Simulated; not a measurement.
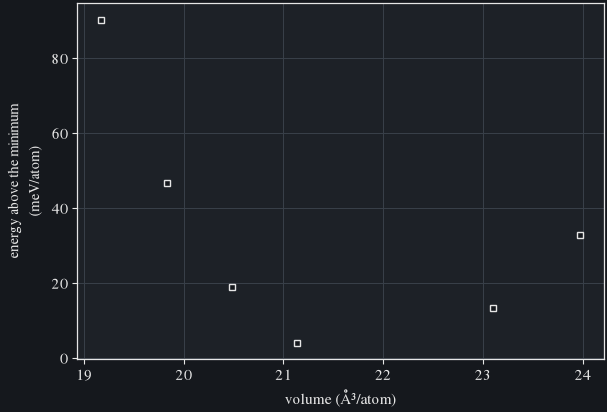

The plot gives the computed energy above the minimum against volume for NiTe₂, space group P-3m1 (No. 164).

Cell as given: a = 3.841 Å, b = 3.841 Å, c = 5.117 Å, α = 90.00°, β = 90.00°, γ = 120.00°; 3 atoms.

Calculation: third-order Birch-Murnaghan fit to density functional energies at scaled volumes of the given relaxed cell, shape and atoms relaxed at each volume (as far as symmetry leaves them free); energies count from the fitted minimum; plane waves with PAW datasets, Γ-centred k mesh. Level: PBE with D3(BJ), no spin polarisation.

wave cutoff 420 eV; k mesh 12×12×8; occupations Gaussian; smearing width 0.1 eV.

The points at volume 21.790 Å³/atom and 22.444 Å³/atom are left out of the plot. What values does the calculation give there?

| volume (Å³/atom) | energy above the minimum (meV/atom) |
| --- | --- |
| 21.790 | −0.1 |
| 22.444 | 3.7 |

Limits of the calculation: no spin polarisation, a magnetic state may lie lower.

Wall time of the runs with 3 atoms in the input, where recorded: PBE+D3(BJ) fixed-volume relaxation (7 runs), 54 to 81 s each; PBE+D3(BJ) cell relaxation, 1.8 min. They ran on one thread of Arm Neoverse V1. This isn't a like-for-like benchmark. The hosts were shared, and the program was a development build.
